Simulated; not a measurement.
LaGe2. A set of calculations on one system.

Space group I4_1/amd. The cell comes from a database of computed structures, not from a measurement.

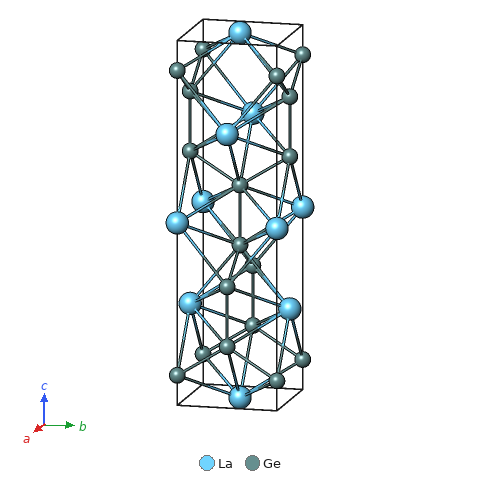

The conventional cell.

```
CELL_PARAMETERS angstrom
4.32098 0.00000 0.00000
0.00000 4.32098 0.00000
0.00000 0.00000 15.68109
ATOMIC_POSITIONS crystal
La 0.50000 0.00000 0.25000
La 0.00000 0.50000 0.75000
La 0.50000 0.50000 0.00000
La 0.00000 0.00000 0.50000
Ge 0.00000 0.50000 0.16788
Ge 0.50000 0.00000 0.66788
Ge 0.00000 0.00000 0.08212
Ge 0.50000 0.50000 0.58212
Ge 0.00000 0.50000 0.33212
Ge 0.50000 0.00000 0.83212
Ge 0.50000 0.50000 0.41788
Ge 0.00000 0.00000 0.91788
```

Level of theory: DFT PBE, scalar-relativistic, plane waves, PAW.

Core electrons are frozen (PAW), so the maps are meaningful between the atoms, not at the nuclei.

### 1. Bonding charge

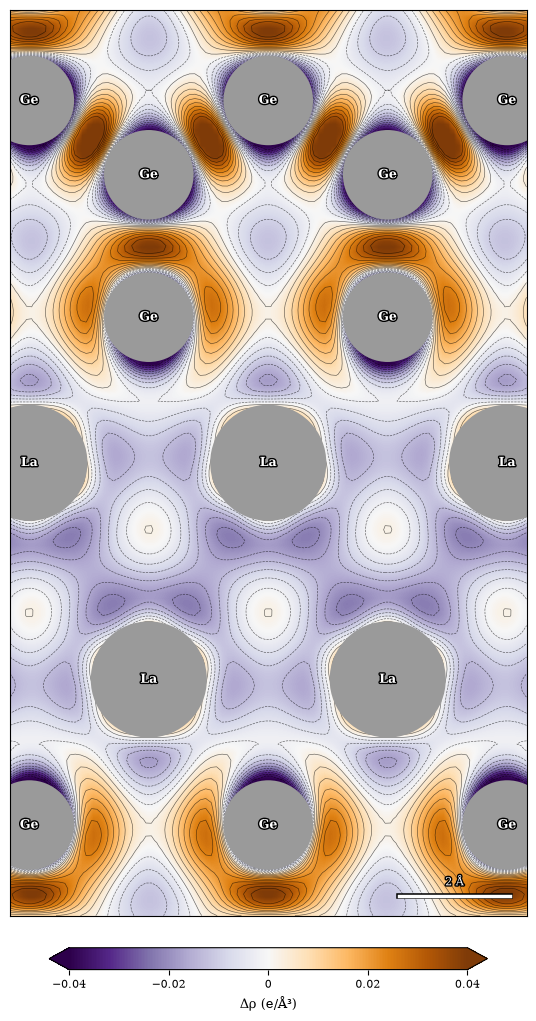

Bonding charge density, ρ(crystal) − Σ ρ(neutral atoms): a map on the (100) plane of the conventional cell, with grey discs over the atomic cores. Cores are masked to 1.0 Å (La) and 0.8 Å (Ge).

**Describe the bonding charge.**

Ge–Ge (2.54 Å): Δρ is +0.05 e/Å³ at the midpoint.
Ge–La (3.32 Å): Δρ is +0.006 e/Å³ at the midpoint.
Over the whole cell, outside the masked cores, the largest gain, 0.05 e/Å³, lies 1.3 Å from a germanium nucleus, and the largest loss lies at the edge of the masked core of Ge.
The rearranged charge, half the integral of |Δρ|, is about 0.15 e an atom.
Bader charges: La +1.37 and Ge −0.69 e. Among metals such charges hang on how the charge between the atoms is shared out.

### 2. Change of volume

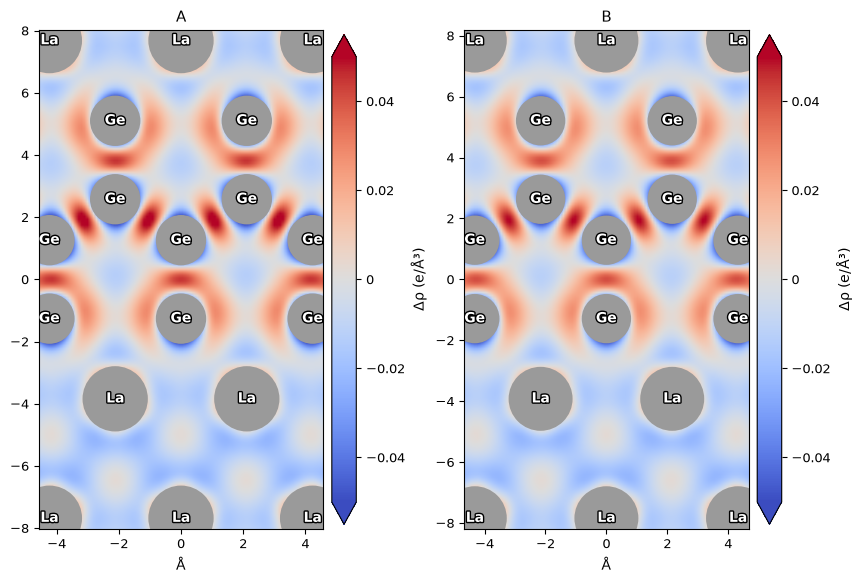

LaGe2: deformation density on the (010) plane of the conventional cell at two volumes, with the same fractional coordinates and one colour scale. Grey discs cover the cores. Panel A has 94 % of the volume of panel B.

**How do bonds, bonding charge and pressure respond to this change of volume?**

From B to A, Ge–Ge goes from 2.54 to 2.49 Å, and Δρ at its midpoint from +0.05 to +0.06 e/Å³. From B to A, Ge–La goes from 3.32 to 3.25 Å, and Δρ at its midpoint from +0.006 to +0.007 e/Å³. The pressure is 0.0 GPa in B and 4.6 GPa in A. The rearranged charge is 0.15 e an atom in B and 0.15 e in A.

### 3. Moving an atom

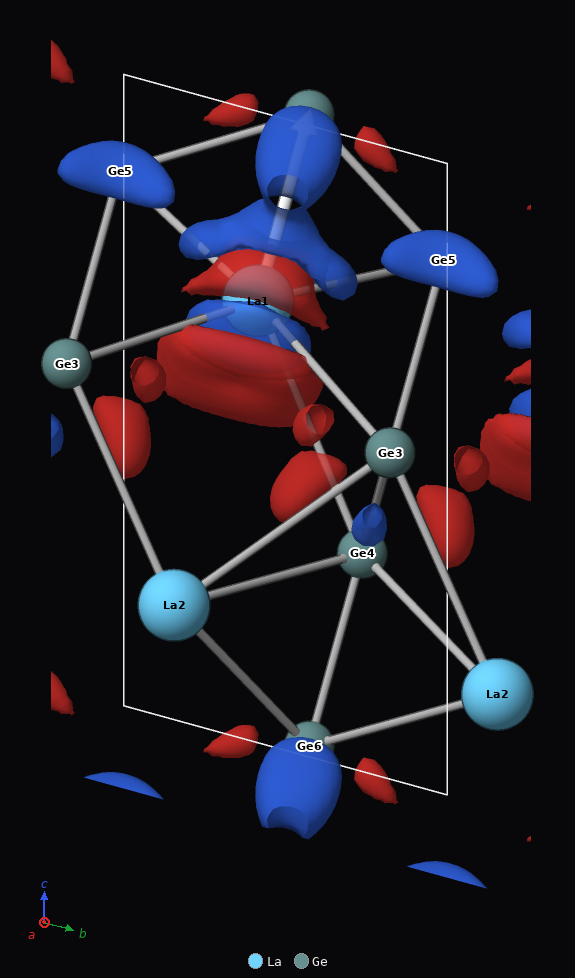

La1 was moved by 0.15 Å along [1 1 2] in the axes of the cell drawn (arrow, not to scale). Change of the density less the rigid motion of the neutral atom's own density: blue surfaces at +0.003 and red ones at −0.003 e/Å³, in the cell of the calculation (origin moved) seen along the a axis.

**Describe the electronic response.**

About 0.10 e is rearranged in the cell. Outside the cores the largest gain lies at the edge of the masked core of La, and the largest loss, 0.011 e/Å³, lies 1.2 Å from a lanthanum nucleus.

**What restoring force does the calculation give for this move?**

The force on it changes by 0.47 eV/Å along the move, against it: a stiffness of about 3.1 eV/Å² for this sublattice shift.

### 4. Putting it together

The two pressures give a mean stiffness −ΔP/Δln V of about 75 GPa over this range, with the atoms held at their fractional positions.

Run times: 76 s (base cell), 83 s (scaled cell) and 110 s (moved atom), on 2 threads of Arm Neoverse N1 (shared host).
